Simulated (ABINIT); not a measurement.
**TiAl: geometry relaxation (part 3 of 3)**

The same run, continued: TiAl (P4/mmm, 2 atoms in the cell); Kohn-Sham DFT of a periodic cell, PBE, JTH PAW PBE v2.0, no spin polarisation (ABINIT 10.8.3); cutoff 408.17 eV, 9×9×7 k-mesh, fermi-dirac of 0.05 eV. The structure derives from an entry of the Crystallography Open Database.

Geometry of the input (Å; fractional positions):
```
2.8373  0.0000  0.0000
0.0000  2.8373  0.0000
0.0000  0.0000  4.0591
Ti 0.0000  0.0000  0.0000
Al 0.5000  0.5000  0.5000
```

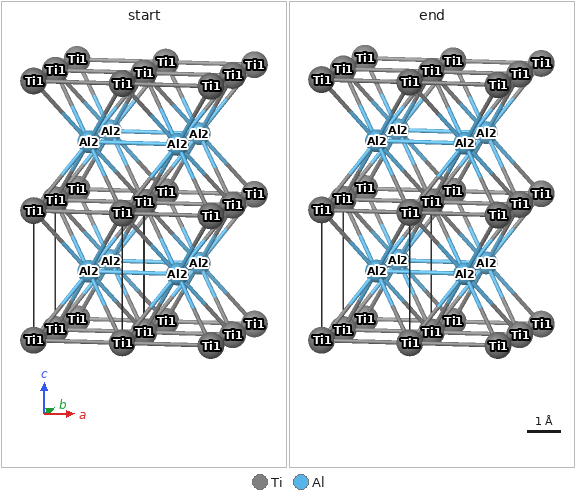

**Figure 1.** Before (left) and after (right) the relaxation, at one scale (ball-and-stick view of the cell of the calculation, repeated 2 × 2 × 2, seen slightly off an axis). Over 4 geometry steps the energy falls by 0.4 meV per atom. All forces vanish by symmetry, so only the cell relaxes. No atom moves by more than 0.005 Å relative to the cell. The volume changes by −0.5 %, with a = b 2.837 → 2.823 Å (−0.5 %), c 4.059 → 4.081 Å (+0.5 %). Distances before and after: Ti1–Ti1 2.837 → 2.823 Å, Al2–Al2 2.837 → 2.823 Å. The space group stays P4/mmm (No. 123). (Atoms are counted from 1 in the order of the input.)

Launch command: `abinit run.abi > log 2>&1`.
